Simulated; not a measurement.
**SiRh: properties at the relaxed cell**

This session takes SiRh and sets out to relax it again with other functionals.

Program: an electronic-structure code. Level of theory: DFT PBE, scalar-relativistic, plane waves, PAW. These are calculated values, not measurements.

1 further run of the same task is left out (set aside as unsound or not needed).

## Step 1: The structure to begin with

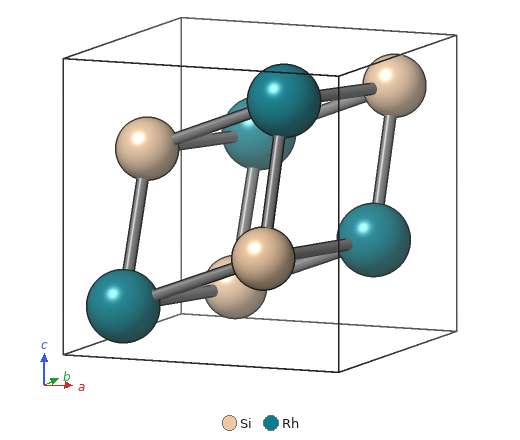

Start, viewed slightly off an axis; silicon light orange, rhodium blue.

Coordinates:

```
CELL_PARAMETERS angstrom
4.71800 0.00000 0.00000
0.00000 4.71800 0.00000
0.00000 0.00000 4.71800
ATOMIC_POSITIONS crystal
Si 0.15811 0.34189 0.65811
Si 0.34189 0.65811 0.15811
Si 0.65811 0.15811 0.34189
Si 0.84189 0.84189 0.84189
Rh 0.84773 0.65227 0.34773
Rh 0.65227 0.34773 0.84773
Rh 0.34773 0.84773 0.65227
Rh 0.15227 0.15227 0.15227
```

It goes back to an entry of the Materials Project, which need not be the stable form.

This cell was relaxed beforehand with the same method: volume 13.13 Å³/atom, gap on the mesh none (metal).

## Step 2: The cell under PBEsol

input.yaml reads:

```yaml
crystal:
  lattice:
    - [4.71800397, 0.0, 0.0]
    - [0.0, 4.71800397, 0.0]
    - [0.0, 0.0, 4.71800397]
  atoms:
    - { symbol: Si, position: [0.1581130176, 0.3418869824, 0.6581130176] }
    - { symbol: Si, position: [0.3418869824, 0.6581130176, 0.1581130176] }
    - { symbol: Si, position: [0.6581130176, 0.1581130176, 0.3418869824] }
    - { symbol: Si, position: [0.8418869824, 0.8418869824, 0.8418869824] }
    - { symbol: Rh, position: [0.8477322097, 0.6522677903, 0.3477322097] }
    - { symbol: Rh, position: [0.6522677903, 0.3477322097, 0.8477322097] }
    - { symbol: Rh, position: [0.3477322097, 0.8477322097, 0.6522677903] }
    - { symbol: Rh, position: [0.1522677903, 0.1522677903, 0.1522677903] }
basis:
  ecutwfc: 420
kpoints:
  mp_grid: { grid: [8, 8, 8] }
hamiltonian:
  xc: pbesol
scf:
  occupations: { method: gaussian, width: 0.1 }
output:
  forces: true
  stress: true
  eigenvalues: true
relax:
  adjacent_minimum: "off"
  f_tol: 0.005
  max_steps: 50
  cell: { stress_tol: 0.05 }
```

Started as:

```bash
dft run input.yaml --threads 2 --pin off --max-ram 5120MiB --backend cpu --events-out ev --progress --plain --runs-dir out
```

Log:

```text
Warning: RAYON_NUM_THREADS=2 ignored (pool sized by the plan → 2); use --threads N
Engine: dft, aarch64-unknown-linux-gnu
Pseudopotentials: kind: paw
Pseudopotential: Si, paw, valence charge 4, recommended cutoff 420 eV (normal), Si.paw
Pseudopotential: Rh, paw, valence charge 17, recommended cutoff 420 eV (normal), Rh.paw
Functional definition: PBEsol
  exchange = pbesol_x
  correlation = pbesol_c
Crystal: 8 atoms, lattice volume = 105.021 Å³
Basis set: ecut = 420 eV, 2103 PW (Γ), exchange–correlation on 64×64×64 points (8 copies of the dense FFT grid, shifted against one another)
Bands: 51, of which v1, the nominal top of the filled ones, is band 42 counted from 1 (41 counted from 0)
Symmetry: 12 space group operations
Space group: P213 (ITA 198), of the structure as read, at distance tolerance 4.7e-5 Å
k-points: 45 of 512 (time reversal used)
Non-local potential: Si, projectors of the file, l = 0: 2, l = 1: 2, l = 2: 2
Non-local potential: Rh, projectors of the file, l = 0: 3, l = 1: 2, l = 2: 2, l = 3: 1
PAW form: soft (Blöchl's): semilocal exchange-correlation on the pseudo side does not see the compensation charge
PAW frozen core: Si, regenerated for the run's functional, and the local potential with it (the file was generated under x = pbe(κ = 0.804, μ = 0.2195149727645171), c = pbe(β = 0.06672455060314922))
PAW frozen core: Rh, regenerated for the run's functional, and the local potential with it (the file was generated under x = pbe(κ = 0.804, μ = 0.2195149727645171), c = pbe(β = 0.06672455060314922))
PAW one-centre angular grid: Si, 110 points (default); XC on 64 Gauss nodes
PAW one-centre angular grid: Rh, 590 points (default); XC on 64 Gauss nodes
Initial density: superposition of atomic densities (neutral atoms: chi_scale 0, normalization atom), corrected by the library's trained network
Initial wavefunctions: pseudopotential atomic-orbital guess
Functional: x = pbesol(κ = 0.804, μ = 0.12345679012345678), c = pbesol(β = 0.046)
SCF iter   1: F=—  HF=-27847.978922 eV  |F-HF|=—  |Δ(HF+E_count)|=         —  Δρ=8.62e-3  dr2=4.33e-2  ethr=1.77e-3  ⟨swp⟩=7.0  Hψ=8922  notcnv=0  defer=4
preconditioner: auto → Kerker (q_TF=auto, 2.629 Å⁻¹)  [metal: Δε(μ)=0.012 eV  Ē_g=7.392 eV  σ=0.100 eV  W_gap=0.07  n_scr=26 (ndim 8)  ℏωp=26.1 eV  f_vac=0.000  D(μ)=0.93/eV (n_scr^D=0)]
SCF iter   2: F=—  HF=-27847.972185 eV  |F-HF|=—  |Δ(HF+E_count)|=   6.74e-3  Δρ=4.20e-3  dr2=8.72e-3  ethr=5.16e-5  ⟨swp⟩=2.3  Hψ=3844  notcnv=0  defer=5
SCF iter   3: F=—  HF=-27847.970778 eV  |F-HF|=—  |Δ(HF+E_count)|=   1.41e-3  Δρ=7.77e-4  dr2=4.75e-4  ethr=1.04e-5  ⟨swp⟩=2.0  Hψ=3003  notcnv=0  defer=5
SCF iter   4: F=—  HF=-27847.970708 eV  |F-HF|=—  |Δ(HF+E_count)|=   7.00e-5  Δρ=2.07e-4  dr2=4.00e-5  ethr=5.66e-7  ⟨swp⟩=2.0  Hψ=3322  notcnv=0  defer=5
SCF iter   5: F=—  HF=-27847.970731 eV  |F-HF|=—  |Δ(HF+E_count)|=   2.36e-5  Δρ=2.94e-5  dr2=1.15e-6  ethr=4.76e-8  ⟨swp⟩=2.0  Hψ=3236  notcnv=0  defer=5
SCF iter   6: F=-27847.970731 eV  HF=-27847.970731 eV  |F-HF|=2.10e-8  |Δ(HF+E_count)|=   4.04e-7  Δρ=6.50e-6  dr2=4.52e-8  ethr=1.19e-10  ⟨swp⟩=9.1  Hψ=9589  notcnv=0
SCF 1 converged in 6 iterations: F = -27847.970731 eV  dr2 = 4.52e-8
relax step   1: F+E_penalty+E_count = -27847.97073103 eV  Δ(F+E_penalty+E_count) = +0.000e0 eV  max|allowed force component| = 1.794e-2 eV/Å  Δτ_max = 0.0000 Å  P = -6.764 GPa  Ω = 105.021 Å³  (6 SCF iters, dr2 threshold 1.00e-7 eV, accepted)
Crystal: 8 atoms, lattice volume = 101.365 Å³
Basis set: ecut = 420 eV, 1935 PW (Γ), exchange–correlation on 64×64×64 points (8 copies of the dense FFT grid, shifted against one another)
Initial density: handed on by an earlier stage of this run
Initial wavefunctions: those handed on with the density
iter 1 solved again at ethr=4.95e-5 eV; its pass at ethr=3.10e-3 eV (dr2=4.16e-2 eV) is discarded
SCF iter   1: F=—  HF=-27848.041783 eV  |F-HF|=—  |Δ(HF+E_count)|=         —  Δρ=5.06e-3  dr2=3.78e-2  ethr=4.95e-5  ⟨swp⟩=1.1  Hψ=10448  notcnv=0
preconditioner: auto → Kerker (q_TF=auto, 2.644 Å⁻¹)  [metal: Δε(μ)=0.015 eV  Ē_g=7.672 eV  σ=0.100 eV  W_gap=0.08  n_scr=26 (ndim 8)  ℏωp=26.6 eV  f_vac=0.000  D(μ)=0.89/eV (n_scr^D=0)]
SCF iter   2: F=—  HF=-27848.035477 eV  |F-HF|=—  |Δ(HF+E_count)|=   6.31e-3  Δρ=2.36e-3  dr2=8.30e-3  ethr=4.50e-5  ⟨swp⟩=1.0  Hψ=2295  notcnv=0
SCF iter   3: F=—  HF=-27848.033968 eV  |F-HF|=—  |Δ(HF+E_count)|=   1.51e-3  Δρ=4.91e-4  dr2=1.61e-4  ethr=9.88e-6  ⟨swp⟩=2.0  Hψ=3029  notcnv=0
SCF iter   4: F=—  HF=-27848.033943 eV  |F-HF|=—  |Δ(HF+E_count)|=   2.58e-5  Δρ=1.06e-4  dr2=1.64e-5  ethr=1.92e-7  ⟨swp⟩=2.9  Hψ=3865  notcnv=0
iter 5 did not close the SCF: its close was put off for the readings that it lacked (scf_convergence_deferred on its scf_iter line)
SCF iter   5: F=-27848.033940 eV  HF=-27848.033940 eV  |F-HF|=3.67e-7  |Δ(HF+E_count)|=   2.73e-6  Δρ=2.30e-5  dr2=5.32e-7  ethr=1.95e-8  ⟨swp⟩=2.0  Hψ=3195  notcnv=0
SCF iter   6: F=-27848.033940 eV  HF=-27848.033940 eV  |F-HF|=5.04e-9  |Δ(HF+E_count)|=   1.38e-7  Δρ=3.16e-6  dr2=1.10e-8  ethr=6.33e-10  ⟨swp⟩=3.2  Hψ=8488  notcnv=0
SCF 2 converged in 6 iterations: F = -27848.033940 eV  dr2 = 1.10e-8
relax step   2: F+E_penalty+E_count = -27848.03393974 eV  Δ(F+E_penalty+E_count) = -6.321e-2 eV  max|allowed force component| = 1.475e-2 eV/Å  Δτ_max = 0.0027 Å  P = +1.638 GPa  Ω = 101.365 Å³  energy of the carried Pulay correction = +1.567e-3 eV  (6 SCF iters, dr2 threshold 8.00e-7 eV, accepted)
Crystal: 8 atoms, lattice volume = 102.057 Å³
iter 1 solved again at ethr=1.44e-6 eV; its pass at ethr=3.10e-3 eV (dr2=1.21e-3 eV) is discarded
SCF iter   1: F=—  HF=-27848.037278 eV  |F-HF|=—  |Δ(HF+E_count)|=         —  Δρ=9.70e-4  dr2=1.39e-3  ethr=1.44e-6  ⟨swp⟩=2.0  Hψ=9938  notcnv=0
preconditioner: auto → Kerker (q_TF=auto, 2.641 Å⁻¹)  [metal: Δε(μ)=0.015 eV  Ē_g=7.630 eV  σ=0.100 eV  W_gap=0.09  n_scr=26 (ndim 8)  ℏωp=26.5 eV  f_vac=0.000  D(μ)=0.91/eV (n_scr^D=0)]
SCF iter   2: F=—  HF=-27848.037049 eV  |F-HF|=—  |Δ(HF+E_count)|=   2.28e-4  Δρ=4.48e-4  dr2=2.93e-4  ethr=1.44e-6  ⟨swp⟩=1.0  Hψ=2335  notcnv=0
SCF iter   3: F=—  HF=-27848.037013 eV  |F-HF|=—  |Δ(HF+E_count)|=   3.65e-5  Δρ=9.22e-5  dr2=6.96e-6  ethr=3.49e-7  ⟨swp⟩=2.1  Hψ=3000  notcnv=0
iter 4 did not close the SCF: its close was put off for the readings that it lacked (scf_convergence_deferred on its scf_iter line)
SCF iter   4: F=-27848.037011 eV  HF=-27848.037011 eV  |F-HF|=1.46e-7  |Δ(HF+E_count)|=   1.40e-6  Δρ=1.34e-5  dr2=2.49e-7  ethr=8.28e-9  ⟨swp⟩=2.2  Hψ=3451  notcnv=0
iter 5 did not close the SCF: its close was put off for the readings that it lacked (scf_convergence_deferred on its scf_iter line)
SCF iter   5: F=-27848.037011 eV  HF=-27848.037011 eV  |F-HF|=3.61e-9  |Δ(HF+E_count)|=   5.70e-8  Δρ=2.92e-6  dr2=7.26e-9  ethr=2.96e-10  ⟨swp⟩=2.4  Hψ=3923  notcnv=0
SCF iter   6: F=-27848.037011 eV  HF=-27848.037011 eV  |F-HF|=2.04e-10  |Δ(HF+E_count)|=   2.50e-9  Δρ=6.69e-7  dr2=4.14e-10  ethr=8.64e-12  ⟨swp⟩=1.0  Hψ=5932  notcnv=0
SCF 3 converged in 6 iterations: F = -27848.037011 eV  dr2 = 4.14e-10
relax step   3: F+E_penalty+E_count = -27848.03701113 eV  Δ(F+E_penalty+E_count) = -3.071e-3 eV  max|allowed force component| = 6.605e-3 eV/Å  Δτ_max = 0.0009 Å  P = -0.092 GPa  Ω = 102.057 Å³  energy of the carried Pulay correction = +1.266e-3 eV  (6 SCF iters, dr2 threshold 8.00e-7 eV, accepted)
[... 12 lines left out ...]
relax step   4: F+E_penalty+E_count = -27848.03704980 eV  Δ(F+E_penalty+E_count) = -3.867e-5 eV  max|allowed force component| = 4.394e-3 eV/Å  Δτ_max = 0.0008 Å  P = -0.076 GPa  Ω = 102.048 Å³  energy of the carried Pulay correction = +1.270e-3 eV  (6 SCF iters, dr2 threshold 2.10e-8 eV, accepted)
[... 11 lines left out ...]
relax step   5: F+E_penalty+E_count = -27848.03709919 eV  Δ(F+E_penalty+E_count) = -4.939e-5 eV  max|allowed force component| = 7.991e-4 eV/Å  Δτ_max = 0.0016 Å  P = -0.001 GPa  Ω = 102.011 Å³  energy of the carried Pulay correction = +1.286e-3 eV  (6 SCF iters, dr2 threshold 1.45e-8 eV, accepted)
Initial wavefunctions: pseudopotential atomic-orbital guess (no wavefunctions were taken with the density)
iter 1 solved again at ethr=2.87e-7 eV; its pass at ethr=3.10e-3 eV (dr2=2.41e-4 eV) is discarded
SCF iter   1: F=—  HF=-27848.035836 eV  |F-HF|=—  |Δ(HF+E_count)|=         —  Δρ=5.05e-5  dr2=3.85e-7  ethr=2.87e-7  ⟨swp⟩=3.0  Hψ=14193  notcnv=0
preconditioner: auto → Kerker (q_TF=auto, 2.641 Å⁻¹)  [metal: Δε(μ)=0.016 eV  Ē_g=7.631 eV  σ=0.100 eV  W_gap=0.09  n_scr=26 (ndim 8)  ℏωp=26.5 eV  f_vac=0.000  D(μ)=0.91/eV (n_scr^D=0)]
SCF iter   2: F=—  HF=-27848.035863 eV  |F-HF|=—  |Δ(HF+E_count)|=   2.65e-5  Δρ=2.57e-5  dr2=8.34e-8  ethr=4.59e-10  ⟨swp⟩=2.3  Hψ=4335  notcnv=0
SCF iter   3: F=—  HF=-27848.035863 eV  |F-HF|=—  |Δ(HF+E_count)|=   7.44e-8  Δρ=4.25e-6  dr2=2.08e-9  ethr=9.92e-11  ⟨swp⟩=3.0  Hψ=4190  notcnv=0
iter 4 did not close the SCF: its close was put off for the readings that it lacked (scf_convergence_deferred on its scf_iter line)
SCF iter   4: F=-27848.035863 eV  HF=-27848.035863 eV  |F-HF|=1.46e-11  |Δ(HF+E_count)|=   3.17e-9  Δρ=3.53e-7  dr2=3.51e-11  ethr=2.47e-12  ⟨swp⟩=3.0  Hψ=4190  notcnv=0
iter 5 did not close the SCF: its close was put off for the readings that it lacked (scf_convergence_deferred on its scf_iter line)
SCF iter   5: F=-27848.035863 eV  HF=-27848.035863 eV  |F-HF|=1.46e-11  |Δ(HF+E_count)|=  1.46e-11  Δρ=6.25e-8  dr2=3.25e-12  ethr=1.00e-12  ⟨swp⟩=1.0  Hψ=2295  notcnv=0
iter 6 did not close the SCF: its close was put off for the readings that it lacked (scf_convergence_deferred on its scf_iter line)
SCF iter   6: F=-27848.035863 eV  HF=-27848.035863 eV  |F-HF|=7.28e-12  |Δ(HF+E_count)|=    0.00e0  Δρ=1.59e-8  dr2=9.86e-14  ethr=1.00e-12  ⟨swp⟩=1.0  Hψ=2295  notcnv=0
iter 7 did not close the SCF: its close was put off for the readings that it lacked (scf_convergence_deferred on its scf_iter line)
SCF iter   7: F=-27848.035863 eV  HF=-27848.035863 eV  |F-HF|=0.00e0  |Δ(HF+E_count)|=    0.00e0  Δρ=5.18e-9  dr2=1.49e-14  ethr=1.00e-12  ⟨swp⟩=1.0  Hψ=2295  notcnv=0
SCF iter   8: F=-27848.035863 eV  HF=-27848.035863 eV  |F-HF|=0.00e0  |Δ(HF+E_count)|=  7.28e-12  Δρ=1.63e-9  dr2=1.19e-15  ethr=1.00e-12  ⟨swp⟩=1.1  Hψ=4865  notcnv=0
SCF 6 converged in 8 iterations: F = -27848.035863 eV  dr2 = 1.19e-15
relax step   6: F+E_penalty+E_count = -27848.03586273 eV  Δ(F+E_penalty+E_count) = +1.236e-3 eV  max|allowed force component| = 7.743e-4 eV/Å  Δτ_max = 0.0000 Å  P = -0.003 GPa  Ω = 102.011 Å³  stress off target by 2.55e-3 GPa  SCF on the basis re-selected at this cell (its energy is not comparable with the rows above)  (8 SCF iters)
basis re-selected at this cell: Δ(F+E_penalty+E_count) = +1.236e-3 eV, ΔP = -0.002 GPa vs the last step (what re-selecting the basis moved, of the pressure what is left beyond the Pulay correction that the steps carried, after the strain that the cell walked since its last selection, with what the two solves' SCF thresholds leave and, on support functions, any second-order correction that the steps lacked; it is no measure of the basis error at this ecutwfc). This SCF's stress stands 2.55e-3 GPa from its target on what of the cell is left free (relax.cell.stress_tol is 5.00e-2 GPa) and its largest allowed force component is 7.74e-4 eV/Å (relax.f_tol is 5.00e-3 eV/Å): within both
SCF converged after 8 iterations
Free energy (F): -27848.035863 eV
Harris-Foulkes:  -27848.035863 eV  (|F-HF|=0.00e0)
Internal energy: -27848.031334 eV  (E = F + TS)
E sigma→0 (E₀):  -27848.033598 eV
Entropy (-TS):   -0.004529 eV (-0.566 meV/atom)
Fermi energy:    18.457209 eV
--- Per-component energies (eV) ---
  E_band       = -434.761834
  E_kinetic    = 2487.414988
  E_local      = -8370.565871  (includes V_loc(G=0)·N_el)
  E_nonlocal   = 1523.394054
  E_hartree    = 3171.698343
  E_xc         = -1114.519961
  E_vxc        = -1317.135257  (∫ρ·V_xc dr)
  E_paw        = -16093.691061  (= ΣΔE_a)
  E_vpaw       = -1101.269722  (= ΣTr[D̂ρ^β])
  E_aug_tail   = 0.003286  (compensation charges beyond the density's cutoff)
  E_ewald      = -9452.996153
  E_core_change = 1.231041  (= ΣΔE_core)
  E_smearing   = -0.004529  (= −TS)
  E_closure    = 0.000000  (closes the sum)
  Σ components = -27848.035863   (vs F -27848.035863, Δ=0.00e0)
--- Forces (eV/Å), atoms counted from 1 ---
  atom   1  Si     0.00077427    -0.00077427     0.00077427
  atom   2  Si    -0.00077427     0.00077427     0.00077427
  atom   3  Si     0.00077427     0.00077427    -0.00077427
  atom   4  Si    -0.00077427    -0.00077427    -0.00077427
  atom   5  Rh    -0.00004878     0.00004878    -0.00004878
  atom   6  Rh     0.00004878    -0.00004878    -0.00004878
  atom   7  Rh    -0.00004878    -0.00004878     0.00004878
  atom   8  Rh     0.00004878     0.00004878     0.00004878
  max |Σ_I F_I| component: 6.48e-17 eV/Å
--- Stress (GPa, compression-positive) ---
       -0.002545       0.000000       0.000000
        0.000000      -0.002545       0.000000
        0.000000       0.000000      -0.002545
  P = ⅓ Tr σ = -0.0025 GPa (-0.025 kbar)
--- Band table (eV; the first three rows and the last of 45) ---
  k-point 0: bands = ["-60.2855", "-60.2537", "-60.2537", "-60.2537", "-28.3432", "-28.3432", "-28.3432", "-28.2895", "-28.2895", "-28.2895", "-28.2137", "-28.1893", "-28.1893", "-28.1386", "-28.1386", "-28.1386", "5.4488", "9.6106", "9.6106", "9.6106", "12.5525", "12.5525", "12.5525", "13.1918", "13.1918", "13.1918", "13.8499", "14.2426", "14.2426", "14.4774", "14.4774", "14.4774", "15.5472", "15.5472", "15.5472", "16.9743", "16.9743", "16.9933", "16.9933", "16.9933", "18.4859", "18.4859", "18.4859", "20.7697", "20.7697", "20.7697", "21.9238", "21.9238", "22.8489", "22.8489", "22.8489"]
  k-point 1: bands = ["-60.2846", "-60.2574", "-60.2534", "-60.2512", "-28.3539", "-28.3451", "-28.3292", "-28.3073", "-28.2943", "-28.2666", "-28.2172", "-28.1880", "-28.1849", "-28.1414", "-28.1413", "-28.1378", "5.5613", "9.1543", "9.6523", "9.9655", "12.1988", "12.5796", "12.7645", "12.8803", "13.0482", "13.7159", "13.9537", "14.1353", "14.2650", "14.3033", "14.5642", "14.5825", "15.4000", "15.5312", "15.7269", "16.7124", "16.7402", "16.9296", "17.0335", "17.2990", "18.2566", "18.3934", "18.9433", "20.4099", "20.6627", "21.0348", "21.5853", "21.9606", "22.6931", "22.8282", "22.9009"]
  k-point 2: bands = ["-60.2819", "-60.2620", "-60.2526", "-60.2499", "-28.3596", "-28.3497", "-28.3263", "-28.3056", "-28.3040", "-28.2420", "-28.2272", "-28.1853", "-28.1745", "-28.1482", "-28.1458", "-28.1396", "5.8913", "8.5554", "9.7697", "10.2209", "11.8328", "12.5428", "12.7809", "12.8919", "12.9871", "13.9005", "14.0573", "14.1193", "14.2005", "14.4769", "14.6537", "14.6710", "15.2972", "15.5115", "15.8804", "16.2404", "16.5581", "16.7809", "17.1532", "17.3050", "18.1156", "18.1361", "19.5488", "20.1918", "20.4628", "21.0192", "21.2566", "22.0294", "22.7325", "22.8159", "23.1955"]
  k-point 44: bands = ["-60.2616", "-60.2616", "-60.2616", "-60.2616", "-28.3513", "-28.3513", "-28.3513", "-28.3513", "-28.2349", "-28.2349", "-28.2349", "-28.2349", "-28.1421", "-28.1421", "-28.1421", "-28.1421", "9.0491", "9.0491", "9.0491", "9.0491", "11.6839", "11.6839", "11.6839", "11.6839", "13.7086", "13.7086", "13.7086", "13.7086", "14.0893", "14.0893", "14.0893", "14.0893", "16.1554", "16.1554", "16.1554", "16.1554", "16.4143", "16.4143", "16.4143", "16.4143", "17.9628", "17.9628", "17.9628", "17.9628", "22.6501", "22.6501", "22.6501", "22.6501", "23.9748", "23.9748", "23.9748"]
--- Relaxed structure (5 steps of the walk, 5 accepted, 1 SCFs on fresh bases) ---
  F+E_penalty+E_count = -27848.03586273 eV   max|allowed force component| = 7.743e-4 eV/Å   (the final SCF, on the basis selected at the relaxed cell)
  cell:  # Å, volume = 102.0109 Å³
    - [4.672495330852201, -6.419766481290786e-34, -1.0271626370065259e-33]
    - [-1.2839532962581571e-33, 4.672495330852201, -6.419766481290787e-35]
    - [-1.0913603018194335e-33, -6.419766481290787e-35, 4.672495330852201]
  atoms:
    - { symbol: Si, position: [0.15783977353979756, 0.3421602264602024, 0.6578397735397976] }
    - { symbol: Si, position: [0.3421602264602024, 0.6578397735397976, 0.15783977353979756] }
    - { symbol: Si, position: [0.6578397735397976, 0.15783977353979756, 0.3421602264602024] }
    - { symbol: Si, position: [0.8421602264602025, 0.8421602264602025, 0.8421602264602025] }
    - { symbol: Rh, position: [0.847442045836286, 0.6525579541637141, 0.34744204583628596] }
    - { symbol: Rh, position: [0.6525579541637141, 0.34744204583628596, 0.847442045836286] }
    - { symbol: Rh, position: [0.34744204583628596, 0.847442045836286, 0.6525579541637141] }
    - { symbol: Rh, position: [0.15255795416371407, 0.15255795416371407, 0.15255795416371407] }
```

Run time: 59 s. Hardware: 2 threads of Arm Neoverse V2, shared host; peak memory 0.46 GiB.

Step by step:

```csv
step,E - E(step 1) (eV/cell),largest force component (eV/Å),pressure (GPa),volume (Å³)
1,0.0000,0.0179,-6.76,105.02
2,-0.0632,0.0147,1.64,101.37
3,-0.0663,0.0066,-0.09,102.06
4,-0.0663,0.0044,-0.08,102.05
5,-0.0664,0.0008,0.00,102.01
6,-0.0651,0.0008,0.00,102.01
```

Step 1 is the start. Step 6 repeats the geometry before it on a plane-wave basis chosen anew for that cell, so its energy need not be comparable with the rows above.

|  | before | after | change |
| --- | --- | --- | --- |
| a (Å) | 4.718 | 4.672 | -1.0 % |
| b (Å) | 4.718 | 4.672 | -1.0 % |
| c (Å) | 4.718 | 4.672 | -1.0 % |
| volume (Å³/atom) | 13.13 | 12.75 | -2.9 % |
| shortest distance (Å) | 2.497 | 2.476 | -0.9 % |
| space group (0.01 Å) | P2_13 | P2_13 | same |

Forces and stress were held to the start's 12 operations: a distortion of lower symmetry was not tested.

[end of part 1 of 2]
